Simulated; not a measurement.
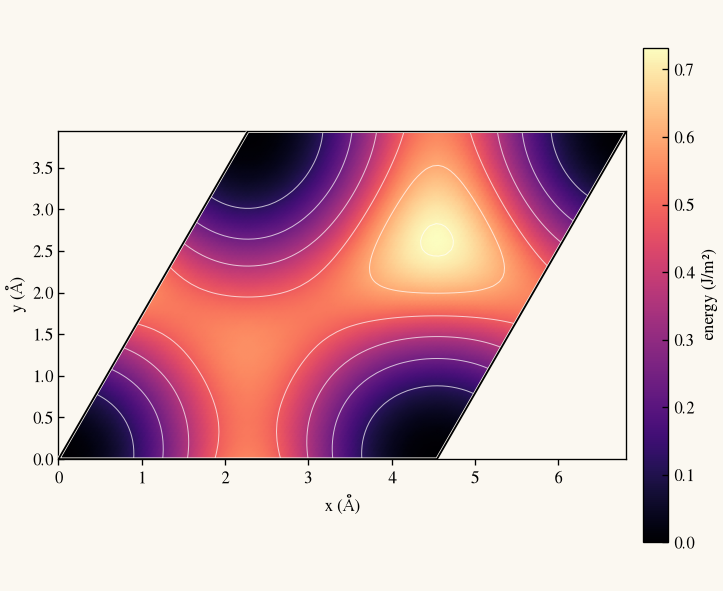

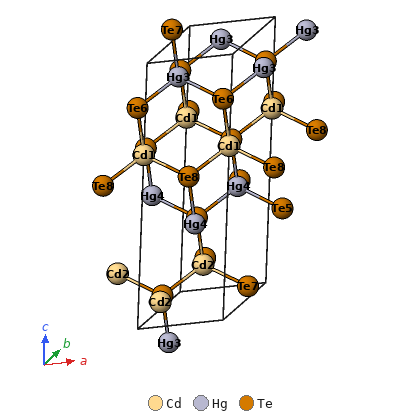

Energy landscape of CdHgTe₂ (R3m, No. 160; 8 atoms in the cell). 
- Gamma surface: rigid slide across a plane, one fault a cell; the plane is (0 0 −1) of the conventional cell, and the faces at the cut hold Hg and Te.
- Places are given modulo a cell vector. The map is drawn in real space over the plane of the slide.
- Nothing is relaxed (rigid halves, spacing across the cut fixed).
- The scan uses a 6 × 6 grid; 10 points were computed and 26 follow by symmetry.
- All energies are given in J/m² relative to the lowest grid point.
- The lowest point has no gap; 6 points of the grid have one on the k-mesh.
- The calculation used DFT LDA, scalar-relativistic, plane waves, PAW. Settings: cutoff 420 eV, k-mesh 10×10×3 in the order of the run's cell vectors, gaussian smearing 0.15 eV, no spin polarisation.

The picture shows a smooth colour map with a few white contour lines, the outline of one cell of the plane. Between grid points the surface is interpolated. The second picture is the structure at the lowest point

**Summarise what can be read from the map.**

The lowest grid point is at (0/6, 0/6) of the cell vectors. No other kind of well shows on this grid. The highest grid point, (4/6, 4/6) of the cell vectors, lies 0.732 J/m² above the lowest. On the interpolated surface the easiest way out of the lowest well to its copy in the next cell or period passes a barrier of about 0.52 J/m².

Each point was launched as `dft run input.yaml --threads 4 --pin off --max-ram 8192MiB --backend cpu --events-out ev --progress --plain --runs-dir out`. The whole map (10 points run) took 18 min on 4 threads of Arm Neoverse V1 (shared host).

PAW datasets: the set soft_1.
